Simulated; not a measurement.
# Te2Mo (P6_3/mmc): convergence with scf convergence dr2 threshold

Aim: find how far scf convergence dr2 threshold must go before the results for Te2Mo settle, at PBE. This setting moves, with any that are tied to it; all else stays.

Program: an electronic-structure code. These are calculated values, not measurements. Logs are shortened: lines on timing, memory, paths and dates and some standing lists are left out, and cuts for length are marked.

### Step 1. The structure

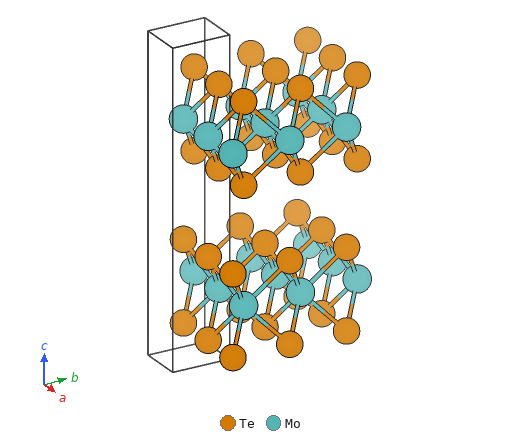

The structure, seen slightly off an axis (tellurium orange, molybdenum teal).

### Step 2. With scf convergence dr2 threshold 0.01

input.yaml

```yaml
crystal:
  lattice:
    - [3.5182, 0.0, 0.0]
    - [-1.7591, 3.0468505756, 0.0]
    - [0.0, 0.0, 13.9736]
  atoms:
    - { symbol: Te, position: [0.6666666667, 0.3333333333, 0.379] }
    - { symbol: Te, position: [0.3333333333, 0.6666666667, 0.879] }
    - { symbol: Te, position: [0.6666666667, 0.3333333333, 0.121] }
    - { symbol: Te, position: [0.3333333333, 0.6666666667, 0.621] }
    - { symbol: Mo, position: [0.6666666667, 0.3333333333, 0.75] }
    - { symbol: Mo, position: [0.3333333333, 0.6666666667, 0.25] }
hamiltonian:
  xc: pbe
  pseudopotentials: { kind: nc }
kpoints:
  mp_grid: { grid: [7, 7, 2] }
scf:
  occupations: { method: cold, width: 0.1 }
  convergence: { dr2_threshold: 0.01 }
output:
  forces: true
  stress: true
  eigenvalues: true
```

Potentials or basis: NC.

Run with:

```bash
dft run input.yaml --threads 2 --pin off --max-ram 5632MiB --backend cpu --events-out ev --progress --plain --runs-dir out
```

It took 44 s on 2 threads of Intel Xeon at 2.50GHz (Skylake/Cascade Lake), shared host; peak memory 0.9 GiB.

What came out:

| Quantity | Value |
| --- | --- |
| Free energy | -15679.1915 eV |
| Pressure | 3.0 GPa |
| Largest force | 0.180 eV/Å |
| Band gap on the k mesh | 0.84 eV, indirect (least direct gap 1.25 eV) |

### Step 3. With scf convergence dr2 threshold 0.001

Edit input.yaml of step 2 so:

```diff
@@ -19,3 +19,3 @@
   occupations: { method: cold, width: 0.1 }
-  convergence: { dr2_threshold: 0.01 }
+  convergence: { dr2_threshold: 0.001 }
 output:
```

Potentials or basis: NC.

Run with:

```bash
dft run input.yaml --threads 2 --pin off --max-ram 5632MiB --backend cpu --events-out ev --progress --plain --runs-dir out
```

Run time: 45 s. Hardware: 2 threads of Intel Xeon at 2.50GHz (Skylake/Cascade Lake), shared host; peak memory 0.9 GiB.

What came out:

| Property | Result |
| --- | --- |
| Free energy | -15679.1916 eV |
| Pressure | 3.0 GPa |
| Largest force | 0.178 eV/Å |
| Band gap on the k mesh | 0.84 eV, indirect (least direct gap 1.25 eV) |

### Step 4. With scf convergence dr2 threshold 0.0001

Edit input.yaml of step 3 so:

```diff
@@ -19,3 +19,3 @@
   occupations: { method: cold, width: 0.1 }
-  convergence: { dr2_threshold: 0.001 }
+  convergence: { dr2_threshold: 0.0001 }
 output:
```

Run with:

```bash
dft run input.yaml --threads 2 --pin off --max-ram 5632MiB --backend cpu --events-out ev --progress --plain --runs-dir out
```

Run time: 44 s. Hardware: 2 threads of Intel Xeon at 2.50GHz (Skylake/Cascade Lake), shared host; peak memory 0.91 GiB.

Results:

| Item | Value |
| --- | --- |
| Free energy | -15679.1917 eV |
| Pressure | 3.0 GPa |
| Largest force | 0.178 eV/Å |
| Band gap on the k mesh | 0.84 eV, indirect (least direct gap 1.25 eV) |

### Step 5. With scf convergence dr2 threshold 1e-05

Edit input.yaml of step 4 so:

```diff
@@ -19,3 +19,3 @@
   occupations: { method: cold, width: 0.1 }
-  convergence: { dr2_threshold: 0.0001 }
+  convergence: { dr2_threshold: 1.0e-05 }
 output:
```

Run with:

```bash
dft run input.yaml --threads 2 --pin off --max-ram 5632MiB --backend cpu --events-out ev --progress --plain --runs-dir out
```

Wall time 45 s (2 threads of Intel Xeon at 2.50GHz (Skylake/Cascade Lake), shared host); peak memory 0.91 GiB.

Results:

```
Free energy            : -15679.1917 eV
Pressure               : 3.0 GPa
Largest force          : 0.178 eV/Å
Band gap on the k mesh : 0.84 eV, indirect (least direct gap 1.25 eV)
```

### Step 6. With scf convergence dr2 threshold 1e-06

Edit input.yaml of step 5 so:

```diff
@@ -19,3 +19,3 @@
   occupations: { method: cold, width: 0.1 }
-  convergence: { dr2_threshold: 1.0e-05 }
+  convergence: { dr2_threshold: 1.0e-06 }
 output:
```

Potentials or basis: NC.

Run with:

```bash
dft run input.yaml --threads 2 --pin off --max-ram 5632MiB --backend cpu --events-out ev --progress --plain --runs-dir out
```

Run time: 50 s. Hardware: 2 threads of Intel Xeon at 2.50GHz (Skylake/Cascade Lake), shared host; peak memory 0.91 GiB.

It converged, with:

* Free energy: -15679.1917 eV
* Pressure: 3.0 GPa
* Largest force: 0.179 eV/Å
* Band gap on the k mesh: 0.84 eV, indirect (least direct gap 1.25 eV)

### Step 7. With scf convergence dr2 threshold 1e-07

Edit input.yaml of step 6 so:

```diff
@@ -19,3 +19,3 @@
   occupations: { method: cold, width: 0.1 }
-  convergence: { dr2_threshold: 1.0e-06 }
+  convergence: { dr2_threshold: 1.0e-07 }
 output:
```

Run with:

```bash
dft run input.yaml --threads 2 --pin off --max-ram 5632MiB --backend cpu --events-out ev --progress --plain --runs-dir out
```

Wall time 46 s (2 threads of Intel Xeon at 2.50GHz (Skylake/Cascade Lake), shared host); peak memory 0.91 GiB.

It converged, with:

* Free energy: -15679.1917 eV
* Pressure: 3.0 GPa
* Largest force: 0.179 eV/Å
* Band gap on the k mesh: 0.84 eV, indirect (least direct gap 1.25 eV)

### Step 8. With scf convergence dr2 threshold 1e-09

Edit input.yaml of step 7 so:

```diff
@@ -19,3 +19,3 @@
   occupations: { method: cold, width: 0.1 }
-  convergence: { dr2_threshold: 1.0e-07 }
+  convergence: { dr2_threshold: 1.0e-09 }
 output:
```

Run with:

```bash
dft run input.yaml --threads 2 --pin off --max-ram 5632MiB --backend cpu --events-out ev --progress --plain --runs-dir out
```

It took 49 s on 2 threads of Intel Xeon at 2.50GHz (Skylake/Cascade Lake), shared host; peak memory 0.91 GiB.

The run converged. Its results:

```
Free energy            : -15679.1917 eV
Pressure               : 3.0 GPa
Largest force          : 0.178 eV/Å
Band gap on the k mesh : 0.84 eV, indirect (least direct gap 1.25 eV)
```

### Step 9. With scf convergence dr2 threshold 1e-11

Edit input.yaml of step 8 so:

```diff
@@ -19,3 +19,3 @@
   occupations: { method: cold, width: 0.1 }
-  convergence: { dr2_threshold: 1.0e-09 }
+  convergence: { dr2_threshold: 1.0e-11 }
 output:
```

Potentials or basis: NC.

Run with:

```bash
dft run input.yaml --threads 2 --pin off --max-ram 5632MiB --backend cpu --events-out ev --progress --plain --runs-dir out
```

What it wrote:

```text
Warning: RAYON_NUM_THREADS=2 ignored (pool sized by the plan → 2); use --threads N
Engine: dft, x86_64-unknown-linux-gnu
Pseudopotentials: kind: nc
Pseudopotential: Te, nc, valence charge 16, recommended cutoff 1120 eV (normal), Te.nc.paw
Pseudopotential: Mo, nc, valence charge 14, recommended cutoff 1088.45545 eV (normal), Mo.nc.paw
Functional definition: PBE
  parameter kappa = 0.804
  parameter beta = 0.06672455060314922
  exchange = pbe_x(kappa = kappa, mu = beta*pi^2/3)
  correlation = pbe_c(beta = beta)
Crystal: 6 atoms, lattice volume = 149.789 Å³
Basis set: ecut = 1120 eV, 12821 PW (Γ), exchange–correlation on 80×80×320 points (8 copies of the dense FFT grid, shifted against one another)
Bands: 56, of which v1, the nominal top of the filled ones, is band 46 counted from 1 (45 counted from 0)
Symmetry: 24 space group operations
Space group: P63/mmc (ITA 194), of the structure as read, at distance tolerance 5.3e-5 Å
k-points: 16 of 98
Non-local potential: Te, projectors of the file, l = 0: 3, l = 1: 3, l = 2: 2, l = 3: 2
Non-local potential: Mo, projectors of the file, l = 0: 2, l = 1: 2, l = 2: 2, l = 3: 1
Initial density: superposition of atomic densities (chi_scale 0.1, normalization cell, long waves kept (reshape's long-wave potential 0.01 eV rms))
Initial wavefunctions: pseudopotential atomic-orbital guess
Functional: x = pbe(κ = 0.804, μ = 0.2195149727645171), c = pbe(β = 0.06672455060314922)
SCF iter   1: F=—  HF=-15680.649563 eV  |F-HF|=—  |Δ(HF+E_count)|=         —  Δρ=5.65e-2  dr2=6.50e0  ethr=3.10e-3  ⟨swp⟩=18.9  Hψ=6902  notcnv=0
preconditioner: auto → Resta (q_TF=auto, 2.515 Å⁻¹)  ε∞=6.4  [insulator: Δε(μ)=0.857 eV  Ē_g=7.832 eV  σ=0.100 eV  W_gap=1.00  n_scr=52 (ndim 8)  ℏωp=18.2 eV  f_vac=0.008  D(μ)=-0.00/eV (n_scr^D=0)  ε∞_Penn≈6.4]
SCF iter   2: F=—  HF=-15679.580932 eV  |F-HF|=—  |Δ(HF+E_count)|=    1.07e0  S|Δr|=   1.29e-6  Δρ=2.25e-2  dr2=2.72e0  ethr=3.10e-3  ⟨swp⟩=5.0  Hψ=1971  notcnv=0  defer=46
SCF iter   3: F=—  HF=-15679.297634 eV  |F-HF|=—  |Δ(HF+E_count)|=   2.83e-1  S|Δr|=   1.28e-6  Δρ=1.45e-2  dr2=4.20e-1  ethr=2.96e-3  ⟨swp⟩=3.9  Hψ=1390  notcnv=0  defer=30
automatic band count: iteration 3 solves 55 bands in place of 56: the levels show a gap, and the empty bands left out lie too high to hold charge; the band table lists the bands solved (type scf.n_extra_bands for more)
SCF iter   4: F=—  HF=-15679.191397 eV  |F-HF|=—  |Δ(HF+E_count)|=   1.06e-1  S|Δr|=   1.17e-8  Δρ=2.28e-3  dr2=1.47e-2  ethr=4.57e-4  ⟨swp⟩=4.1  Hψ=1658  notcnv=0  defer=32
automatic band count: iteration 4 solves 54 bands in place of 55: the levels show a gap, and the empty bands left out lie too high to hold charge; the band table lists the bands solved (type scf.n_extra_bands for more)
SCF iter   5: F=—  HF=-15679.191307 eV  |F-HF|=—  |Δ(HF+E_count)|=   9.05e-5  S|Δr|=   1.06e-9  Δρ=7.87e-4  dr2=1.43e-3  ethr=1.60e-5  ⟨swp⟩=3.8  Hψ=1984  notcnv=0  defer=32
SCF iter   6: F=—  HF=-15679.191503 eV  |F-HF|=—  |Δ(HF+E_count)|=   1.96e-4  S|Δr|=  8.48e-10  Δρ=1.87e-4  dr2=1.20e-4  ethr=1.56e-6  ⟨swp⟩=3.9  Hψ=1898  notcnv=0  defer=32
SCF iter   7: F=—  HF=-15679.191684 eV  |F-HF|=—  |Δ(HF+E_count)|=   1.81e-4  S|Δr|=  3.59e-10  Δρ=7.79e-5  dr2=9.77e-6  ethr=1.31e-7  ⟨swp⟩=3.6  Hψ=1701  notcnv=0  defer=32
SCF iter   8: F=—  HF=-15679.191690 eV  |F-HF|=—  |Δ(HF+E_count)|=   5.83e-6  S|Δr|=  3.76e-10  Δρ=1.70e-5  dr2=3.82e-7  ethr=1.06e-8  ⟨swp⟩=4.0  Hψ=1951  notcnv=0  defer=32
SCF iter   9: F=—  HF=-15679.191690 eV  |F-HF|=—  |Δ(HF+E_count)|=   6.62e-7  S|Δr|=  2.92e-11  Δρ=4.67e-6  dr2=3.16e-8  ethr=4.15e-10  ⟨swp⟩=3.1  Hψ=1498  notcnv=0  defer=32
SCF iter  10: F=—  HF=-15679.191690 eV  |F-HF|=—  |Δ(HF+E_count)|=   2.34e-8  S|Δr|=  2.78e-11  Δρ=9.18e-7  dr2=7.30e-10  ethr=3.44e-11  ⟨swp⟩=4.1  Hψ=2167  notcnv=0  defer=32
SCF iter  11: F=—  HF=-15679.191690 eV  |F-HF|=—  |Δ(HF+E_count)|=  5.68e-10  S|Δr|=  5.05e-12  Δρ=1.77e-7  dr2=6.95e-11  ethr=1.00e-12  ⟨swp⟩=4.0  Hψ=2046  notcnv=0  defer=32
SCF iter  12: F=-15679.191690 eV  HF=-15679.191690 eV  |F-HF|=3.64e-12  |Δ(HF+E_count)|=  2.91e-11  S|Δr|=  3.61e-13  Δρ=3.99e-8  dr2=3.01e-12  ethr=1.00e-12  ⟨swp⟩=23.2  Hψ=6465  notcnv=0
SCF 1 converged in 12 iterations: F = -15679.191690 eV  dr2 = 3.01e-12
SCF converged after 12 iterations
Stability not checked: this state was not tested for a lower state beside it, because cold or Methfessel-Paxton smearing, or corrected tetrahedra, fill the levels in a way that the test cannot read (fill_not_monotonic; see scf.lower_state_search)
Free energy (F): -15679.191690 eV
F+E_penalty+E_count: -15679.191690 eV  (lagrangian_ev)
Harris-Foulkes:  -15679.191690 eV  (|F-HF|=3.64e-12)
Internal energy: -15679.191690 eV  (E = F + TS)
E sigma→0 (E₀):  -15679.191690 eV
Fermi energy:    13.079077 eV
Step filling:    the computed levels leave a gap of 0.8422 eV = 8.4 smearing widths at the electron count; against every level under it full and every level over it empty, smearing changes F+E_penalty+E_count by +1.10e-9 meV and its σ→0 estimate by -2.51e-8 meV
--- Per-component energies (eV) ---
  E_band       = -1132.324821
  E_kinetic    = 8209.346082
  E_local      = -11667.805739  (includes V_loc(G=0)·N_el)
  E_nonlocal   = -3341.749597
  E_hartree    = 3986.839284
  E_xc         = -3549.200105
  E_vxc        = -2305.794169  (∫ρ·V_xc dr)
  E_ewald      = -9316.621616
  E_smearing   = 0.000000  (= −TS)
  E_closure    = 0.000000  (closes the sum)
  E_count      = -0.000000  (occupations off the electron count; not in F)
  Σ components = -15679.191690   (vs F -15679.191690, Δ=0.00e0)
--- Forces (eV/Å), atoms counted from 1 ---
  atom   1  Te     0.00000000    -0.00000000     0.17849834
  atom   2  Te    -0.00000000     0.00000000     0.17849834
  atom   3  Te     0.00000000    -0.00000000    -0.17849834
  atom   4  Te     0.00000000     0.00000000    -0.17849834
  atom   5  Mo     0.00000000     0.00000000     0.00000000
  atom   6  Mo     0.00000000     0.00000000     0.00000000
  max |Σ_I F_I| component: 2.22e-16 eV/Å
--- Stress (GPa, compression-positive) ---
        2.748917       0.000000       0.000000
        0.000000       2.748917       0.000000
        0.000000       0.000000       3.408031
  P = ⅓ Tr σ = 2.9686 GPa (29.686 kbar)
--- Band table (eV; the first three rows and the last of 16) ---
  k-point 0: bands = ["-48.1984", "-48.1984", "-24.1084", "-24.1084", "-24.1080", "-24.1080", "-24.0969", "-24.0969", "-24.0967", "-24.0967", "-24.0452", "-24.0452", "-24.0436", "-24.0436", "-24.0344", "-24.0344", "-24.0330", "-24.0330", "-24.0254", "-24.0240", "-24.0164", "-24.0150", "-22.3646", "-22.3646", "-22.2152", "-22.2152", "-22.2152", "-22.2152", "-0.4340", "-0.1097", "0.4189", "0.9262", "6.7139", "8.0147", "9.4970", "10.7767", "10.7767", "10.7923", "10.7923", "11.5538", "11.5564", "11.5564", "11.5919", "11.5919", "12.2807", "12.6045", "15.5089", "15.5089", "15.6420", "15.6420", "15.7342", "15.7342", "15.9899", "15.9899"]
  k-point 1: bands = ["-48.1984", "-48.1984", "-24.1082", "-24.1082", "-24.1082", "-24.1082", "-24.0968", "-24.0968", "-24.0968", "-24.0968", "-24.0444", "-24.0444", "-24.0444", "-24.0444", "-24.0337", "-24.0337", "-24.0337", "-24.0337", "-24.0248", "-24.0248", "-24.0156", "-24.0156", "-22.3646", "-22.3646", "-22.2152", "-22.2152", "-22.2152", "-22.2152", "-0.3102", "-0.3102", "0.7074", "0.7074", "7.2140", "7.2140", "10.5763", "10.5763", "10.7843", "10.7843", "10.7843", "10.7843", "11.5743", "11.5743", "11.5743", "11.5743", "12.5232", "12.5232", "15.5467", "15.5467", "15.5467", "15.5467", "15.8902", "15.8902", "15.8902", "15.8902"]
  k-point 2: bands = ["-48.1967", "-48.1967", "-24.1064", "-24.1060", "-24.1039", "-24.1036", "-24.1001", "-24.0999", "-24.0929", "-24.0927", "-24.0468", "-24.0460", "-24.0451", "-24.0448", "-24.0396", "-24.0383", "-24.0349", "-24.0333", "-24.0234", "-24.0224", "-24.0141", "-24.0129", "-22.3514", "-22.3514", "-22.2419", "-22.2419", "-22.2201", "-22.2201", "-0.1487", "0.1706", "0.6302", "1.1098", "7.0261", "8.3052", "9.3470", "10.1534", "10.2099", "10.7241", "10.9977", "11.0320", "11.2000", "11.2545", "11.4619", "11.6118", "12.2833", "12.4300", "14.6664", "14.8112", "14.8662", "14.9269", "15.1474", "15.4780", "15.6341", "15.9268"]
  k-point 15: bands = ["-48.1884", "-48.1884", "-24.1130", "-24.1130", "-24.0913", "-24.0913", "-24.0862", "-24.0862", "-24.0836", "-24.0836", "-24.0620", "-24.0620", "-24.0522", "-24.0522", "-24.0403", "-24.0403", "-24.0388", "-24.0388", "-24.0174", "-24.0174", "-24.0033", "-24.0033", "-22.3337", "-22.3337", "-22.2895", "-22.2895", "-22.2783", "-22.2783", "1.9523", "1.9523", "2.2179", "2.2179", "7.7149", "7.7149", "7.9403", "7.9403", "8.9817", "8.9817", "9.1080", "9.1080", "9.8682", "9.8682", "10.7149", "10.7149", "12.2587", "12.2587", "13.7426", "13.7426", "14.2851", "14.2851", "14.7410", "14.7410", "16.2773", "16.2773"]
```

Run time: 56 s. Hardware: 2 threads of Intel Xeon at 2.50GHz (Skylake/Cascade Lake), shared host; peak memory 0.91 GiB.

Results:

- Free energy: -15679.1917 eV
- Pressure: 3.0 GPa
- Largest force: 0.178 eV/Å
- Band gap on the k mesh: 0.84 eV, indirect (least direct gap 1.25 eV)

### Step 10. Result

```tsv
scf convergence dr2 threshold	energy less the tightest run, at zero smearing (meV/atom)	largest force (eV/Å)	SCF cycles	CPU time (s)	peak memory (GiB)
0.01	0.04	0.180	5	59	0.9
0.001	0.01	0.178	6	61	0.9
0.0001	0.00	0.178	7	62	0.91
1e-05	0.00	0.178	7	63	0.91
1e-06	0.00	0.179	8	64	0.91
1e-07	0.00	0.179	9	67	0.91
1e-09	0.00	0.178	10	72	0.91
1e-11	0.00	0.178	12	80	0.91
```

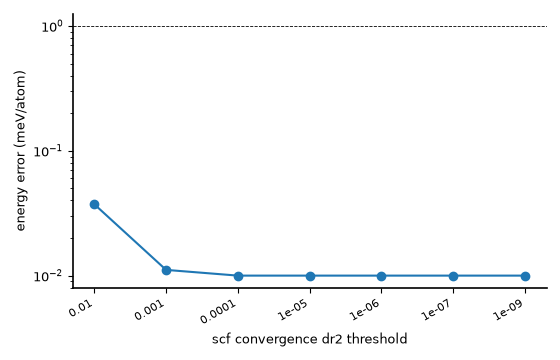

Size of the energy error against the tightest run, which is left out; errors under 0.01 meV/atom are drawn at 0.01, and the dashed line marks 1 meV/atom.

Against the tightest run, the energy stays within 1 meV/atom from 0.01 on; the largest force stays within 0.005 eV/Å from 0.01 on. The tightest run that finished is the yardstick and may itself not be fully converged.

Caveats: odd divisions of the mesh miss points on the zone boundary, where band edges often lie, so the gap on the mesh can be too wide; spin-orbit coupling is left out, which moves the levels of the heavy elements; this functional lacks dispersion, which binds the layers, so pressure and spacing across them come out too large.
